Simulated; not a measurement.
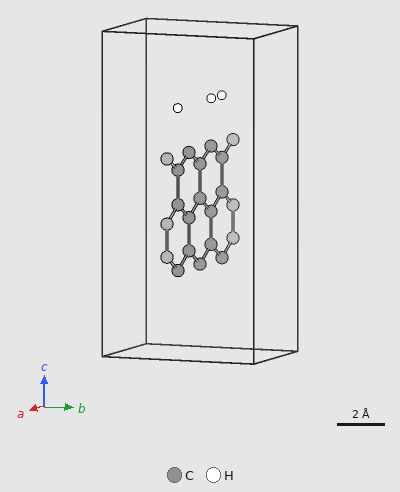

**Figure 1.** The structure (ball-and-stick view of the cell of the calculation, with the vacuum cut short, seen slightly off an axis; neighbours outside the cell are drawn fainter). An atom can appear more than once, as a periodic image.

# Single-point calculation, with input and output: C6H

System: C6H (slab, 14 atoms in the cell).
Method: DFT PBE, scalar-relativistic, plane waves, PAW, PAW set soft_1, no spin polarisation.

The structure derives from a Materials Project entry.

Output
```
Engine: dft, aarch64-unknown-linux-gnu
Pseudopotentials: kind: paw
Pseudopotential: C, paw, valence charge 4, recommended cutoff 420 eV (normal), [file]
Pseudopotential: H, paw, valence charge 1, recommended cutoff 420 eV (normal), [file]
Functional definition: PBE
  parameter kappa = 0.804
  parameter beta = 0.06672455060314922
  exchange = pbe_x(kappa = kappa, mu = beta*pi^2/3)
  correlation = pbe_c(beta = beta)
Crystal: 14 atoms, lattice volume = 964.416 Å³
Basis set: ecut = 420 eV, 18909 PW (Γ), exchange–correlation on 72×120×320 points (8 copies of the dense FFT grid, shifted against one another)
Bands: 39, of which v1, the nominal top of the filled ones, is band 25 counted from 1 (24 counted from 0)
Symmetry: 2 space group operations
Space group: Pm (ITA 6), of the structure as read, at distance tolerance 9.9e-5 Å
k-points: 8 of 18 (time reversal used)
Non-local potential: C, projectors of the file, l = 0: 2, l = 1: 2, l = 2: 1
Non-local potential: H, projectors of the file, l = 0: 2, l = 1: 1
PAW form: soft (Blöchl's): semilocal exchange-correlation on the pseudo side does not see the compensation charge
PAW one-centre angular grid: C, 110 points (default); XC on 64 Gauss nodes
PAW one-centre angular grid: H, 110 points (default); XC on 64 Gauss nodes
Initial wavefunctions: pseudopotential atomic-orbital guess
Functional: x = pbe(κ = 0.804, μ = 0.2195149727645171), c = pbe(β = 0.06672455060314922)
SCF iter   1: F=—  HF=-3036.173419 eV  |F-HF|=—  |Δ(HF+E_count)|=         —  Δρ=4.30e-2  dr2=2.07e1  ethr=3.10e-3  p=-0.000 e·Å  D=-8.56e-8 V/Å  ΔV_dip=0.00 eV  dr2_dipole=1.24e0  V_vac-E_F(+/−)=8.66/8.66 eV  ⟨swp⟩=7.9  Hψ=1697  notcnv=0  defer=25
efield: sawtooth ramp at fractional position 0.8067 (placed from the atoms, in the widest stretch of the axis that holds none; the zero of the levels goes with the place), width 0.0400; the density the first Hamiltonian is built on has a dipole p = -0.000 e·Å; the dipole correction subtracts the counter field D = -8.56e-8 V/Å, which shifts the + side's vacuum level by +0.00 eV against the − side's; the planar-averaged density in the ramp window peaks in size at 5.7e-7 e/Å³
preconditioner: auto → LDOS  [metal: Δε(μ)=0.032 eV  Ē_g=12.840 eV  σ=0.100 eV  W_gap=0.18  n_scr=78 (ndim 8)  ℏωp=8.0 eV  f_vac=0.765  D(μ)=12.61/eV (n_scr^D=60)  β→1.0]
SCF iter   2: F=—  HF=-3029.774698 eV  |F-HF|=—  |Δ(HF+E_count)|=    6.40e0  Δρ=1.41e-2  dr2=3.39e0  ethr=3.10e-3  p=0.396 e·Å  D=7.43e-2 V/Å  ΔV_dip=-1.71 eV  dr2_dipole=1.09e-1  V_vac-E_F(+/−)=5.77/7.47 eV  ⟨swp⟩=3.8  Hψ=821  notcnv=0  defer=62
SCF iter   3: F=—  HF=-3029.527061 eV  |F-HF|=—  |Δ(HF+E_count)|=   2.48e-1  Δρ=6.62e-3  dr2=1.43e0  ethr=3.10e-3  p=0.353 e·Å  D=6.63e-2 V/Å  ΔV_dip=-1.52 eV  dr2_dipole=1.36e-1  V_vac-E_F(+/−)=5.70/7.22 eV  ⟨swp⟩=2.5  Hψ=605  notcnv=0  defer=63
SCF iter   4: F=—  HF=-3029.480486 eV  |F-HF|=—  |Δ(HF+E_count)|=   4.66e-2  Δρ=9.55e-3  dr2=2.66e0  ethr=2.86e-3  p=0.349 e·Å  D=6.55e-2 V/Å  ΔV_dip=-1.50 eV  dr2_dipole=4.21e-1  V_vac-E_F(+/−)=5.29/6.80 eV  ⟨swp⟩=3.0  Hψ=485  notcnv=0  defer=63
SCF iter   5: F=—  HF=-3029.395089 eV  |F-HF|=—  |Δ(HF+E_count)|=   8.54e-2  Δρ=3.70e-3  dr2=3.00e-1  ethr=2.86e-3  p=0.330 e·Å  D=6.20e-2 V/Å  ΔV_dip=-1.42 eV  dr2_dipole=1.38e-2  V_vac-E_F(+/−)=5.21/6.63 eV  ⟨swp⟩=1.9  Hψ=393  notcnv=0  defer=55
SCF iter   6: F=—  HF=-3029.364134 eV  |F-HF|=—  |Δ(HF+E_count)|=   3.10e-2  Δρ=3.43e-3  dr2=3.10e-1  ethr=6.00e-4  p=0.292 e·Å  D=5.48e-2 V/Å  ΔV_dip=-1.26 eV  dr2_dipole=5.37e-2  V_vac-E_F(+/−)=5.09/6.35 eV  ⟨swp⟩=2.8  Hψ=380  notcnv=0  defer=55
SCF iter   7: F=—  HF=-3029.353577 eV  |F-HF|=—  |Δ(HF+E_count)|=   1.06e-2  Δρ=1.88e-3  dr2=7.83e-2  ethr=6.00e-4  p=0.255 e·Å  D=4.78e-2 V/Å  ΔV_dip=-1.10 eV  dr2_dipole=1.05e-2  V_vac-E_F(+/−)=5.12/6.22 eV  ⟨swp⟩=1.6  Hψ=383  notcnv=0  defer=55
SCF iter   8: F=—  HF=-3029.350142 eV  |F-HF|=—  |Δ(HF+E_count)|=   3.43e-3  Δρ=7.71e-4  dr2=8.86e-3  ethr=1.57e-4  p=0.245 e·Å  D=4.60e-2 V/Å  ΔV_dip=-1.05 eV  dr2_dipole=2.61e-4  V_vac-E_F(+/−)=5.14/6.20 eV  ⟨swp⟩=1.1  Hψ=258  notcnv=0  defer=55
SCF iter   9: F=—  HF=-3029.350219 eV  |F-HF|=—  |Δ(HF+E_count)|=   7.68e-5  Δρ=3.39e-4  dr2=1.50e-3  ethr=1.77e-5  p=0.253 e·Å  D=4.74e-2 V/Å  ΔV_dip=-1.09 eV  dr2_dipole=1.19e-5  V_vac-E_F(+/−)=5.15/6.24 eV  ⟨swp⟩=2.0  Hψ=373  notcnv=0  defer=55
SCF iter  10: F=—  HF=-3029.350007 eV  |F-HF|=—  |Δ(HF+E_count)|=   2.12e-4  Δρ=9.94e-5  dr2=2.97e-4  ethr=2.99e-6  p=0.258 e·Å  D=4.83e-2 V/Å  ΔV_dip=-1.11 eV  dr2_dipole=7.73e-5  V_vac-E_F(+/−)=5.16/6.27 eV  ⟨swp⟩=2.0  Hψ=427  notcnv=0  defer=55
SCF iter  11: F=—  HF=-3029.350026 eV  |F-HF|=—  |Δ(HF+E_count)|=   1.93e-5  Δρ=5.53e-5  dr2=7.06e-5  ethr=5.94e-7  p=0.261 e·Å  D=4.90e-2 V/Å  ΔV_dip=-1.12 eV  dr2_dipole=1.39e-5  V_vac-E_F(+/−)=5.16/6.29 eV  ⟨swp⟩=1.0  Hψ=257  notcnv=0  defer=55
SCF iter  12: F=—  HF=-3029.350145 eV  |F-HF|=—  |Δ(HF+E_count)|=   1.19e-4  Δρ=2.46e-5  dr2=1.59e-5  ethr=1.41e-7  p=0.262 e·Å  D=4.93e-2 V/Å  ΔV_dip=-1.13 eV  dr2_dipole=2.86e-6  V_vac-E_F(+/−)=5.16/6.29 eV  ⟨swp⟩=1.0  Hψ=262  notcnv=0  defer=55
SCF iter  13: F=—  HF=-3029.350148 eV  |F-HF|=—  |Δ(HF+E_count)|=   3.25e-6  Δρ=8.72e-6  dr2=9.14e-7  ethr=3.19e-8  p=0.263 e·Å  D=4.93e-2 V/Å  ΔV_dip=-1.13 eV  dr2_dipole=2.98e-8  V_vac-E_F(+/−)=5.16/6.29 eV  ⟨swp⟩=1.2  Hψ=303  notcnv=0  defer=55
SCF iter  14: F=—  HF=-3029.350150 eV  |F-HF|=—  |Δ(HF+E_count)|=   1.17e-6  Δρ=3.36e-6  dr2=1.72e-7  ethr=1.83e-9  p=0.263 e·Å  D=4.93e-2 V/Å  ΔV_dip=-1.13 eV  dr2_dipole=2.93e-8  V_vac-E_F(+/−)=5.16/6.29 eV  ⟨swp⟩=2.0  Hψ=411  notcnv=0  defer=55
SCF iter  15: F=-3029.350150 eV  HF=-3029.350150 eV  |F-HF|=2.10e-7  |Δ(HF+E_count)|=   1.95e-7  Δρ=1.43e-6  dr2=3.14e-8  ethr=2.00e-10  p=0.263 e·Å  D=4.93e-2 V/Å  ΔV_dip=-1.13 eV  dr2_dipole=3.86e-9  V_vac-E_F(+/−)=5.16/6.29 eV  ⟨swp⟩=33.5  Hψ=3592  notcnv=0
SCF 1 converged in 15 iterations: F = -3029.350150 eV  dr2 = 3.14e-8
  greatest PAW one-centre occupation: 0.695 electrons in one spin orbital (limit 2), on the C atom at site 10 (counted from 0), in its partial waves of l = 0
```

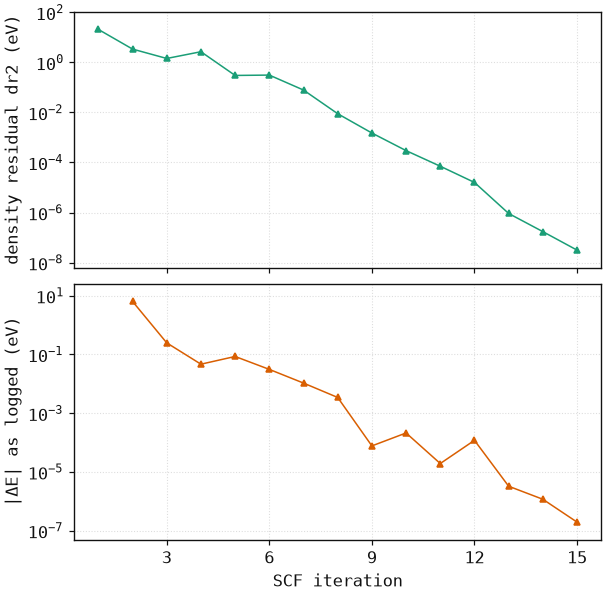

**Figure 2.** Convergence of the self-consistent field: density residual dr2 and size of the energy change against the SCF iteration. The residual falls almost steadily, with no more than small rises.

```
WARN: The output density's exchange-correlation potential varies sharply where the density is thin. Do not read a vacuum level from v_tot or v_xc, or from such a field of the output density. On a cell that repeats whose density bears no net charge and no dipole along the vacuum's axis use v_es (v_loc + v_h of the components); under efield.dipole_correction with no amplitude use v_es + v_field, which holds any external_charges[].barrier, or the levels of the report's work_function block, which leave it out; under a non-zero efield.amplitude the vacuum is tilted and has no level; on a cell that repeats and bears such a dipole with no correction it is tilted too, and efield.dipole_correction with no amplitude gives each side of its ramp a level where efield: is served; in a cell that repeats whose density bears a net charge (total_charge, or a fill off its count) it is curved and has none; of a slab under crystal.periodic whose density bears no net charge use v_es, which has a level on each side, short of where the two are joined; of another it falls or rises all the way out and has none; of a slab beside external_charges read slab_vacuum_level instead, which it has where they leave it neutral. The grid or the basis barely resolves most such structure, and the values can differ between equally converged runs; as a rule a tighter scf.convergence.dr2_threshold does not remove it. Where the density itself ripples (under the LDA too) a higher basis.ecutwfc lessens it. The files hold the spikes' plane waves up to the density's cutoff. Files: v_tot_of_output_density and the like, and their columns of v_z.tsv (output.write_potential); v_xc_of_output_density and the like, and their columns of v_comp_z.tsv (output.write_potential_components). Measured: with its Gaussian average of σ = 0.25 Å subtracted twice, the exchange-correlation potential is over 0.1 eV at 1819 of the grid points where the equally averaged density (valence and model cores) is under 1e-3 e/Å³, and 0.779 eV at the most among them, at an averaged density of 7.2e-6 e/Å³. The input density's (outcome.potential() and, of a run that writes arrays, v_tot and v_xc) is over 0.1 eV, so measured, at 1821 points of its own thin density, 0.688 eV at the most. See output.write_potential in the manual, Limitations
SCF converged after 15 iterations
Free energy (F): -3029.350150 eV
Harris-Foulkes:  -3029.350150 eV  (|F-HF|=2.10e-7)
Internal energy: -3029.294347 eV  (E = F + TS)
E sigma→0 (E₀):  -3029.322248 eV
Entropy (-TS):   -0.055803 eV (-3.986 meV/atom)
Fermi energy:    -4.157852 eV
Dipole field:    D = 0.049256 V/Å  (p = 0.262520 e·Å, saw-weighted, corrected)
Work function:   Φ+ = 5.1609 eV   Φ− = 6.2909 eV
Levels:          The Fermi level and band energies are counted from a zero that moves with the ramp; work functions are not
--- Per-component energies (eV) ---
  E_band       = -608.977727
  E_kinetic    = 1056.976474
  E_local      = -16200.626941  (includes V_loc(G=0)·N_el)
  E_nonlocal   = 287.261373
  E_hartree    = 7519.291771
  E_xc         = -569.337536
  E_vxc        = -700.699031  (∫ρ·V_xc dr)
  E_paw        = -1199.811202  (= ΣΔE_a)
  E_vpaw       = -92.519823  (= ΣTr[D̂ρ^β])
  E_aug_tail   = -0.001237  (compensation charges beyond the density's cutoff)
  E_efield     = 0.006465  (sawtooth field / dipole correction)
  E_vefield    = 2.047129  (∫n·V_field dr)
  E_ewald      = 6076.946485
  E_smearing   = -0.055803  (= −TS)
  E_closure    = 0.000000  (closes the sum)
  Σ components = -3029.350150   (vs F -3029.350150, Δ=0.00e0)
--- Forces (eV/Å), atoms counted from 1 ---
  atom   1  C     -0.09707624     0.00000000     1.64461309
  atom   2  C      0.09766151     0.00000000     1.60520396
  atom   3  C      0.06514373     0.00000000    -3.13994436
  atom   4  C     -0.06457240     0.00000000    -2.98521509
  atom   5  C      0.14368437     0.00000000     1.23410126
  atom   6  C     -0.13817903     0.00000000     1.38627255
  atom   7  C      0.17356071     0.00000000     0.36940516
  atom   8  C     -0.10684880     0.00000000     0.18218561
  atom   9  C     -0.08157442     0.00000000     0.26632003
  atom  10  C      0.10712812     0.00000000    -0.83107003
  atom  11  C      0.66854509     0.00000000     0.28350601
  atom  12  C      0.14816720     0.00000000     1.52125522
  atom  13  H      2.45124586     0.00000000    -0.34873279
  atom  14  H     -3.36688383     0.00000000    -1.18791613
  max |Σ_I F_I| component: 1.55e-5 eV/Å
--- Band table (eV; the first three rows and the last of 8) ---
  k-point 0: bands = ["-22.9667", "-21.2984", "-18.9230", "-18.8032", "-18.7596", "-17.2303", "-16.9084", "-15.1095", "-15.0828", "-14.5353", "-11.3469", "-11.3173", "-10.9643", "-10.6539", "-10.3078", "-9.2868", "-9.0971", "-8.4440", "-7.4654", "-7.2349", "-6.3967", "-6.3184", "-5.2583", "-4.4108", "-4.3070", "-4.0003", "-3.3246", "-3.1869", "-1.9927", "-1.3659", "-0.4245", "-0.0943", "0.0954", "0.7565", "1.1995", "1.4276", "1.8474", "2.0131", "2.3680"]
  k-point 1: bands = ["-22.9667", "-21.2984", "-18.9230", "-18.8032", "-18.7596", "-17.2303", "-16.9084", "-15.1095", "-15.0827", "-14.5353", "-11.3469", "-11.3173", "-10.9645", "-10.6539", "-10.3079", "-9.2871", "-9.0972", "-8.4439", "-7.4655", "-7.2350", "-6.3966", "-6.3183", "-5.2582", "-4.4108", "-4.3066", "-4.0005", "-3.3238", "-3.1871", "-1.9929", "-1.3661", "-0.4401", "0.0948", "0.2105", "0.8342", "1.0947", "1.4084", "1.6346", "2.0060", "2.2390"]
  k-point 2: bands = ["-22.8457", "-21.1818", "-20.0004", "-18.8122", "-18.5068", "-17.1420", "-16.2354", "-15.7030", "-14.4519", "-13.7759", "-12.0635", "-10.8169", "-10.8156", "-10.7120", "-10.6102", "-9.5809", "-9.1412", "-8.4355", "-7.9556", "-7.5112", "-7.0860", "-6.1880", "-5.2350", "-4.3308", "-4.2444", "-4.0117", "-3.4205", "-3.3433", "-1.6554", "-0.4717", "-0.1349", "-0.1009", "0.0907", "0.9985", "1.3708", "1.5554", "2.0457", "2.1777", "2.5260"]
  k-point 7: bands = ["-21.9132", "-21.8521", "-20.2936", "-20.2133", "-17.9797", "-17.9190", "-14.3435", "-14.2840", "-13.1831", "-13.1233", "-12.4328", "-12.4125", "-10.8498", "-10.8276", "-10.2373", "-10.0846", "-9.6844", "-9.6320", "-8.4048", "-8.0489", "-7.9627", "-5.9503", "-5.8853", "-4.8866", "-4.1746", "-4.1207", "-3.9253", "-1.3798", "-1.2887", "-0.4824", "1.1669", "1.2884", "1.7283", "1.7673", "2.2889", "2.4865", "2.6403", "2.7885", "2.8503"]
```

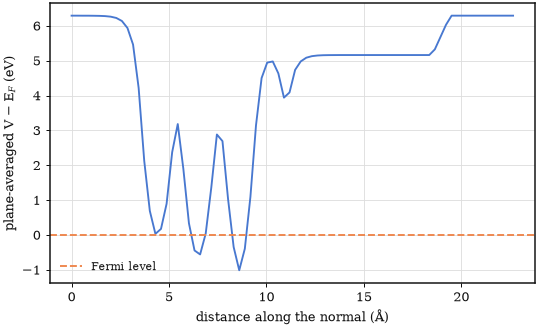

**Figure 3.** Plane average of the electrostatic potential energy of an electron across the cell, from the Fermi level. The vacuum level lies 5.16 eV above the Fermi level on the upper side and 6.29 eV on the lower.

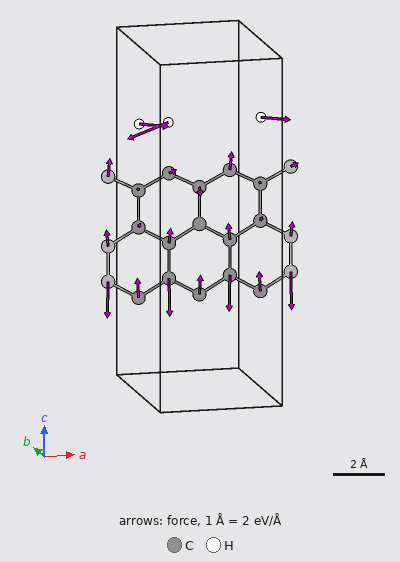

**Figure 4.** Forces on the atoms as pink arrows (ball-and-stick view of the cell of the calculation, with the vacuum cut short, seen slightly off an axis; neighbours outside the cell are drawn fainter); the smallest are left out. The largest act on H14 (3.57 eV/Å); C3 (3.14 eV/Å); C4 (2.99 eV/Å); H13 (2.48 eV/Å), among others. Atoms are counted from 1 in the order of the input and aren't labelled in the picture. The geometry is not a stationary point of this energy.

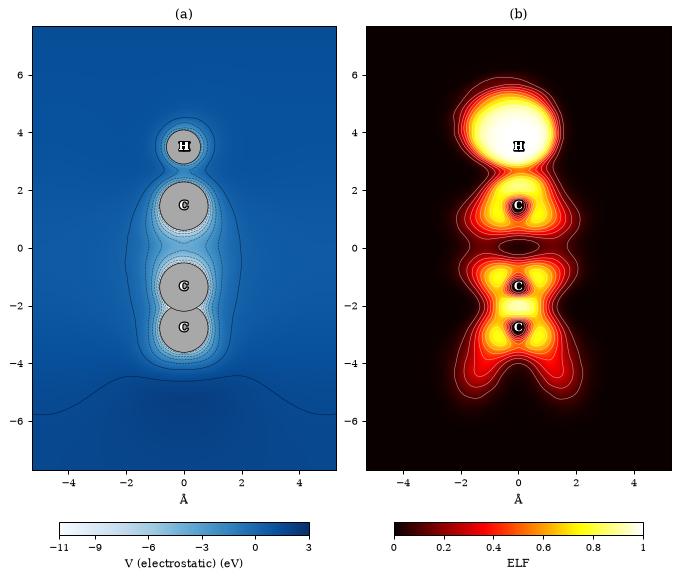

**Figure 5.** (a) electrostatic potential (local pseudopotential plus Hartree) felt by an electron; (b) electron localisation function on the (110) plane of the calculation cell, a cut from vacuum to vacuum. Grey discs, where drawn, cover atomic cores. Atoms in the plane: C and H. C–C (1.42 Å): the ELF peaks at about 0.95 between the atoms, which marks a covalent bond. The fields are those of the smooth PAW valence density.

This output came from the following input.

Input file
```yaml
crystal:
  lattice:
    - [4.9326910638, 0.0, 0.0]
    - [0.0, 8.5222964205, 0.0]
    - [0.0, 0.0, 22.9416055954]
  atoms:
    - { symbol: C, position: [0.0, 0.0, 0.174355713] }
    - { symbol: C, position: [0.5, 0.0, 0.174355713] }
    - { symbol: C, position: [0.25, 0.0, 0.2053898368] }
    - { symbol: C, position: [0.75, 0.0, 0.2053898368] }
    - { symbol: C, position: [0.25, 0.0, 0.2674580844] }
    - { symbol: C, position: [0.75, 0.0, 0.2674580844] }
    - { symbol: C, position: [0.0, 0.0, 0.2977124344] }
    - { symbol: C, position: [0.5, 0.0, 0.2977124344] }
    - { symbol: C, position: [0.0, 0.0, 0.3626190265] }
    - { symbol: C, position: [0.5, 0.0, 0.3626190265] }
    - { symbol: C, position: [0.25, 0.0, 0.3897550046] }
    - { symbol: C, position: [0.75, 0.0, 0.3897550046] }
    - { symbol: H, position: [0.0052884688, 1.0, 0.4791123075] }
    - { symbol: H, position: [0.2447115312, 1.0, 0.4791123075] }
basis:
  ecutwfc: 420
kpoints:
  mp_grid: { grid: [6, 3, 1] }
hamiltonian:
  xc: pbe
  pseudopotentials: { kind: paw, paw: { folder: soft_1 } }
scf:
  occupations: { method: gaussian, width: 0.1 }
output:
  forces: true
  eigenvalues: true
  write_density: true
  write_potential: true
  elf: true
  volumetric_format: npy
efield:
  axis: 3
  dipole_correction: true
  ramp_width: 0.04
```

Launched with:
```bash
dft run input.yaml --threads 1 --pin off --max-ram 3072MiB --backend cpu --events-out ev --progress --plain --runs-dir out
```

Key numbers

| quantity | value |
| --- | --- |
| outcome | converged |
| electrons treated | 50 |
| free energy | −3029.3502 eV |
| work function, top face | 5.16 eV |
| work function, bottom face | 6.29 eV |
| Fermi energy | −4.158 eV |
| gap on the k-point mesh | 0.05 eV |
| work function (upper face) | 5.16 eV |
| largest force (length of the vector) | 3.570 eV/Å |
| hardware | 1 thread of Arm Neoverse V2, 24 GiB of memory available, shared host |
| wall time | 50 s |
| peak memory | 0.83 GiB |

Remarks

The program warns: the exchange-correlation potential is rough where the density is thin.
